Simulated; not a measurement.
# La2Cu2SeSO2: what the electrons do

Space group P4mm. The cell comes from a database of computed structures, not from a measurement.

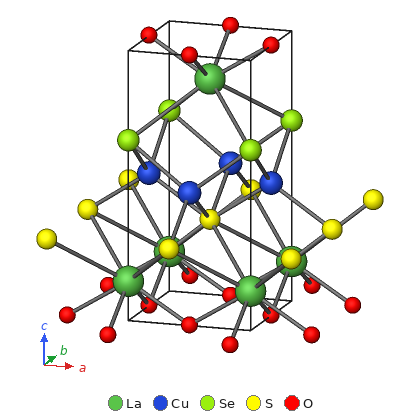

The conventional cell.

The calculation's input:

```
crystal:
  lattice:
    - [4.036014, 0.0, 0.0]
    - [0.0, 4.036014, 0.0]
    - [0.0, 0.0, 8.713272]
  atoms:
    - { symbol: La, position: [0.5, 0.5, 0.858847] }
    - { symbol: La, position: [0.0, 0.0, 0.145897] }
    - { symbol: Cu, position: [0.0, 0.5, 0.491626] }
    - { symbol: Cu, position: [0.5, 0.0, 0.491626] }
    - { symbol: Se, position: [0.0, 0.0, 0.668151] }
    - { symbol: S, position: [0.5, 0.5, 0.338667] }
    - { symbol: O, position: [0.0, 0.5, 0.002592] }
    - { symbol: O, position: [0.5, 0.0, 0.002592] }
basis:
  ecutwfc: 500
  fft_grid_basis: typed
kpoints:
  mp_grid: { grid: [6, 6, 4] }
hamiltonian:
  xc: r2scan
  pseudopotentials: { kind: paw }
scf:
  occupations: { method: gaussian, width: 0.05 }
output:
  forces: true
  stress: true
  eigenvalues: true
  bader: true
  write_density: true
  volumetric_format: npy
  elf: true
```

Command:

```sh
dft run input.yaml --threads 2 --pin off --max-ram 4096MiB --backend cpu --events-out ev --progress --plain --runs-dir out
```

The picture shows the conventional cell (a = 4.04 Å, b = 4.04 Å, c = 8.71 Å, α = 90.00°, β = 90.00°, γ = 90.00°).

Theory: DFT r2SCAN, scalar-relativistic, plane waves, PAW.

Core electrons are frozen (PAW), so the maps are meaningful between the atoms, not at the nuclei.

### 1. Bonding charge

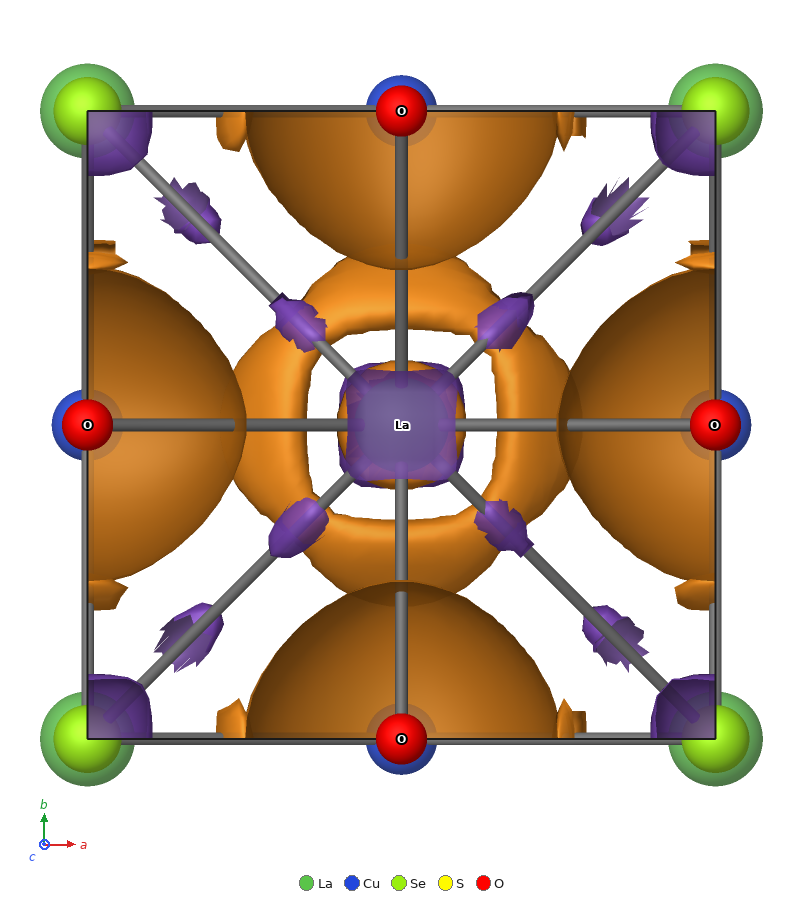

Bonding charge density, ρ(crystal) − Σ ρ(neutral atoms): orange surfaces at +0.05 and purple ones at −0.05 e/Å³, in the conventional cell seen along the c axis (the regions close to the nuclei are left out). Cores are masked to 1.0 Å (La), 0.9 Å (Cu), 0.8 Å (Se), 0.7 Å (S) and 0.6 Å (O).

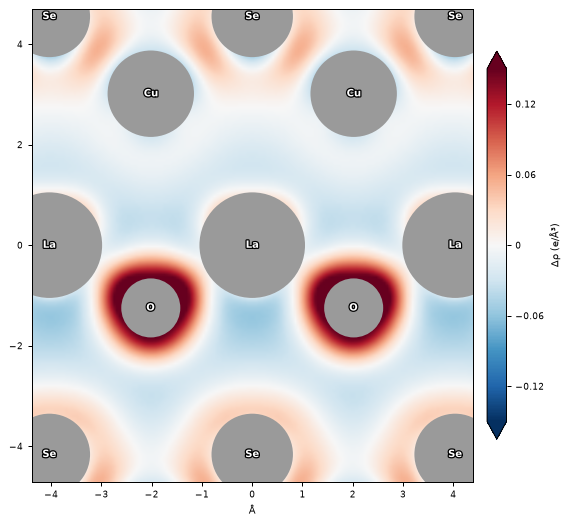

The same field as a map on the (010) plane of the conventional cell, with grey discs over the atomic cores.

> Where does charge go when the atoms form this crystal?

La–O (2.37 Å): Δρ is +0.03 e/Å³ at the midpoint (close to a masked core, so read it with care). Cu–S (2.42 Å): Δρ is +0.05 e/Å³ at the midpoint (this contact isn't in the plane drawn). Cu–Se (2.54 Å): Δρ is +0.05 e/Å³ at the midpoint. Cu–Cu (2.85 Å): Δρ is +0.007 e/Å³ at the midpoint (this contact isn't in the plane drawn). Over the whole cell, outside the masked cores, the largest gain lies at the edge of the masked core of O, and the largest loss, 0.06 e/Å³, lies 1.4 Å from a lanthanum nucleus and 2.0 Å from an oxygen one. The rearranged charge, half the integral of |Δρ|, is about 0.25 e an atom. Bader charges: La +2.04, Cu +0.39, Se −1.05, S −1.14 and O −1.34 e.

### 2. States by energy

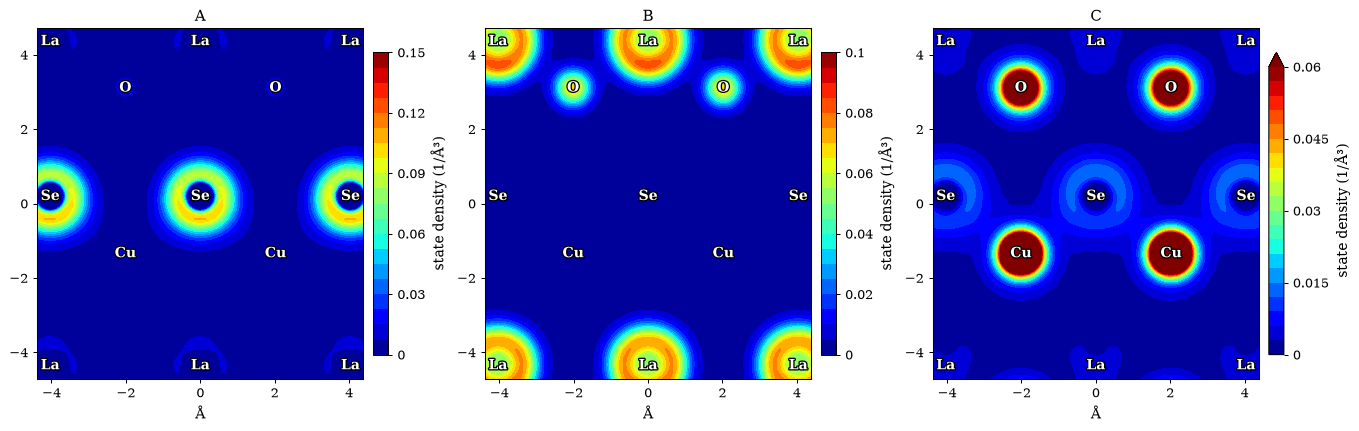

La2Cu2SeSO2: densities of the states in three energy windows, on the (010) plane of the conventional cell.

> The windows, about the valence-band maximum, are −16.6 to −14.3 eV, −14.0 to −13.2 eV and −5.9 to 0.0 eV. Which panel shows which?

Panel A: −14.0 to −13.2 eV, a separate group of bands (semicore or deep states), mainly Se 4s (40 %) and S 3s (40 %).
Panel B: −16.6 to −14.3 eV, a separate group of bands (semicore or deep states), mainly La 5p (85 %).
Panel C: −5.9 to 0.0 eV, the whole upper valence band, mainly Cu 3d (45 %), O 2p (20 %) and S 3p (10 %).
The characters are Löwdin shares on a minimal set of atomic orbitals.

### 3. Moving an atom

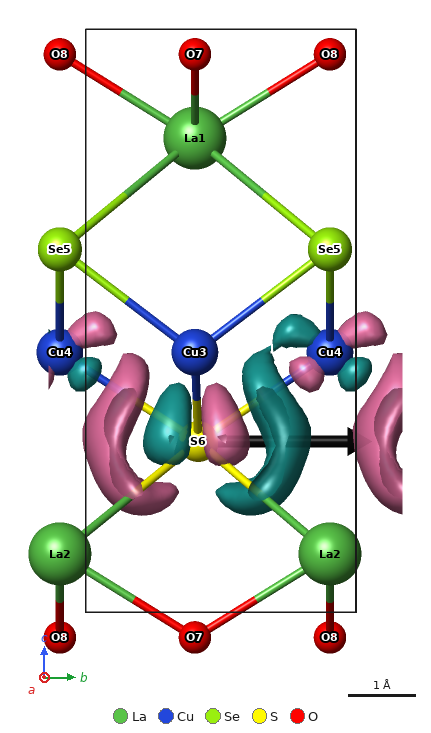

S6 was moved by 0.05 Å along [0 1 0] in the axes of the cell drawn (arrow, not to scale). Change of the density less the rigid motion of the neutral atom's own density: teal surfaces at +0.003 and pink ones at −0.003 e/Å³, in the cell of the calculation (origin moved) seen along the a axis.

> How do the electrons respond beyond following the atom?

About 0.04 e is rearranged in the cell. Outside the cores the largest gain, 0.010 e/Å³, lies 1.1 Å from a copper nucleus and 1.2 Å from a sulfur one, and the largest loss, 0.009 e/Å³, lies 1.1 Å from a copper nucleus and 1.3 Å from a sulfur one.

> How much does the computed force on the atom change?

The force on it changes by 0.16 eV/Å along the move, against it: a stiffness of about 3.1 eV/Å² for this sublattice shift.

### 4. Putting it together

Charge passes from La (Pauling electronegativity 1.10, the largest loss an atom) to O (3.44, the largest gain), the direction that the scale predicts; the Bader charges fall short of whole formal charges, as they usually do.

Run times: 110 s (base cell), 53 s (state densities) and 2.5 min (moved atom), on 2 threads of Arm Neoverse N1, on a shared host.
